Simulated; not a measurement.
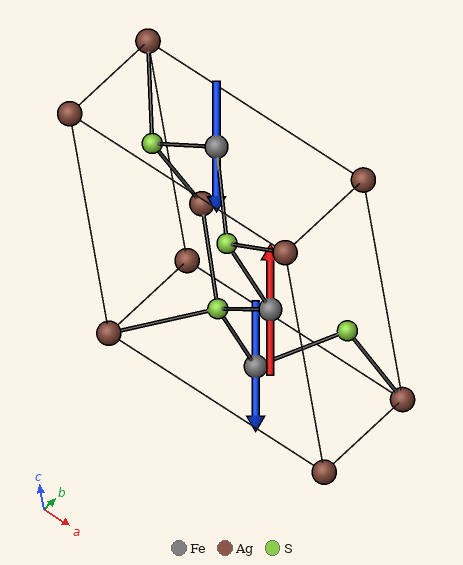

The image is a ball-and-stick drawing of a crystal, viewed slightly off an axis. The cell (the run's own, in a reduced setting) is drawn as a box. Arrows are the site magnetic moments above 0.25 μB (those induced on non-metal atoms are left out); longer means larger, and red and blue are up and down (without spin-orbit coupling the axis itself is arbitrary).

This is the lowest state found for FeAgS2. All computed values are from the program, DFT, PAW plane waves, r2SCAN. Settings: E_cut = 500 eV, k-points about 0.31 Å⁻¹ apart, cold smearing of 0.061 eV, collinear spins.

How are the moments ordered?

Answer. Antiferromagnetic (within this cell). Site moments: 1 Fe +3.4 μB and 1 Fe −3.4 μB. The net spin moment of the whole cell is 0.0 μB.

Note that this is a structure as deposited in the Crystallography Open Database, scaled to 100.8 % of the listed volume, and that it hasn't been relaxed. It was run through an electronic-structure code as a DFT input.

Cost: the run behind this (8 atoms in its input) took 8 min on one thread (processor not recorded). The program was a development build.
